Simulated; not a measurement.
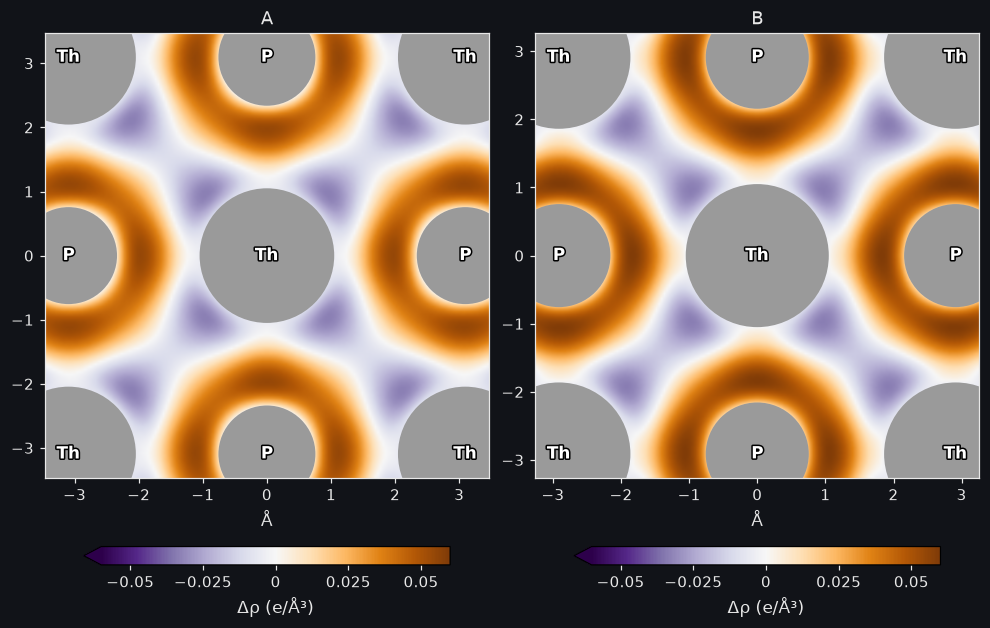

ThP: deformation density on the (100) plane of the conventional cell at two volumes, with the same fractional coordinates and one colour scale. Grey discs cover the cores.

Space group Fm-3m.

The calculation used an electronic-structure code, DFT r2SCAN, scalar-relativistic, plane waves, PAW.

Question: How do the two volumes compare, and how does the bonding charge respond?

Answer: A is the larger cell: A has 120 % of the volume of B. From B to A, P–Th goes from 2.91 to 3.09 Å, and Δρ at its midpoint from +0.031 to +0.025 e/Å³. The pressure is 3 GPa in B and −13 GPa in A. Bader charges in B: Th +1.89 and P −1.89 e; in A: Th +1.94 and P −1.94 e. The rearranged charge is 0.27 e an atom in B and 0.29 e in A.

Run times: 6.5 s (base cell) and 5.6 s (scaled cell), on 2 threads of Intel(R) Xeon(R) Platinum 8488C (Sapphire Rapids), with other jobs on the host.
